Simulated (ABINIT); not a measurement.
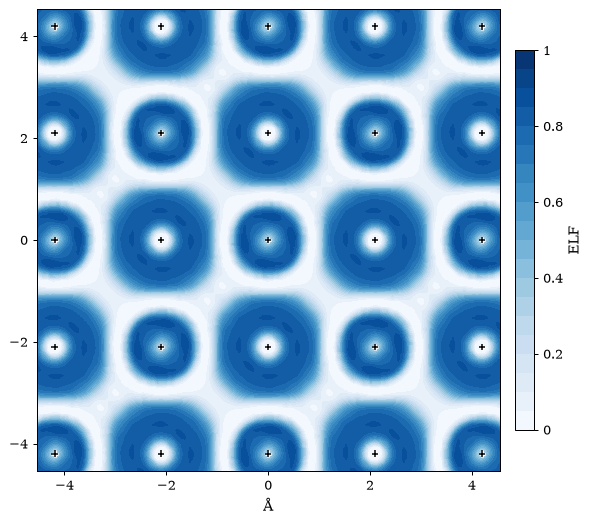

The electron localisation function on a plane through atoms (crosses mark nuclei in the plane).

Level of theory: ABINIT, Kohn-Sham DFT of a periodic cell, r2SCAN, SG15 NC PBE v1.2.

Candidates:
A. MgO, a = 4.19 Å, b = 4.19 Å, c = 4.19 Å, α = 90.00°, β = 90.00°, γ = 90.00°. Space group Fm-3m; a cell that goes back to a database of computed crystals (as listed there, or changed since), not necessarily the ambient phase; computed pressure about 3 GPa in this cell.
B. PtSe2, a = 3.72 Å, b = 3.72 Å, c = 5.06 Å, α = 90.00°, β = 90.00°, γ = 120.00°. Space group P-3m1; not relaxed (largest force 0.4 eV/Å); computed pressure about 5 GPa in this cell.

Q: Which system is this?

A: Candidate A: MgO on the (100) plane of the conventional cell, which holds Mg and O. Mg–O (2.10 Å): the ELF peaks at about 0.85 in the valence shell of O, 0.6 Å from its nucleus, and is about 0.30 at the midpoint: an ionic contact with no shared pair.

Timing: of two timed runs behind this (r2SCAN single point; inputs of 2 to 3 atoms), the shorter took 29 s of wall time and the longer 95 s, on 4 MPI ranks of Intel Xeon Platinum 8259CL (Skylake/Cascade Lake) or Intel Xeon Platinum 8375C (Ice Lake). The hosts were shared with other jobs.
